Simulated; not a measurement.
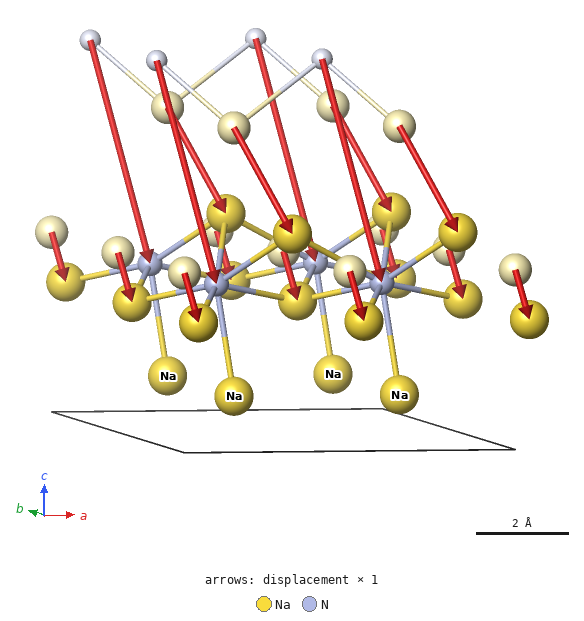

A constrained relaxation of a slab of composition Na3N (cut from the Im-3m phase). The starting structure is drawn faded, the final one solid; red arrows show the displacements, at their true length.

The picture is a ball-and-stick view of the 2 × 2 repeat of the cell, outlined in the plane, without the vacuum, seen slightly off an axis.

Case: N put at a hollow Na-Na-Na site. The slab is the (1 1 0) face of Na with N on it. 1 atoms are held fixed.

Theory: DFT PBEsol, scalar-relativistic, plane waves, PAW. (plane-wave cutoff 420 eV; k-point mesh 9 × 9 × 1; occupations gaussian; smearing width 0.1 eV; no spin polarisation; dipole correction; atoms relaxed in a fixed cell; force threshold 0.03 eV/Å; at most 70 steps)

Atoms of which element are displaced furthest, and by how much?

Answer. Nitrogen: up to 5.04 Å, against 2.68 Å for sodium.

What did the optimiser do to the structure, and how much energy did it gain?

Answer. The N atom moves most: 5.04 Å at 18° to the normal (−c side). By element the largest moves are N 5.04 Å, Na 2.68 Å. The cell doesn't change. Some distances before and after: N–Na 7.496 → 2.471 Å, N–Na 5.155 → 2.300 Å, N–Na 4.398 → 2.212 Å, Na–Na 4.167 → 2.550 Å. New near contacts form: N–Na (4.40 → 2.21 Å), N–Na (5.16 → 2.30 Å), N–Na (7.50 → 2.47 Å). Among the angles between lasting bonds that change: Na–N–Na 91.2° → 94.1°, N–Na–N 91.2° → 94.1°, N–Na–N 102.9° → 105.0°. Over 29 accepted moves (30 points after the start) the energy falls by 3.260 eV per cell of the calculation. Largest force component: 1.1 eV/Å at the start, 0.025 eV/Å at the end. 1 step only repeated the SCF at the same geometry. The forces were under the threshold at step 15 (counted from 0), but the run went on from there. The run took of the order of 8 core-minutes on a shared host.

Limits of the set-up: the periodic images lie only 3.6 Å apart, so the values are limited by the cell's size.
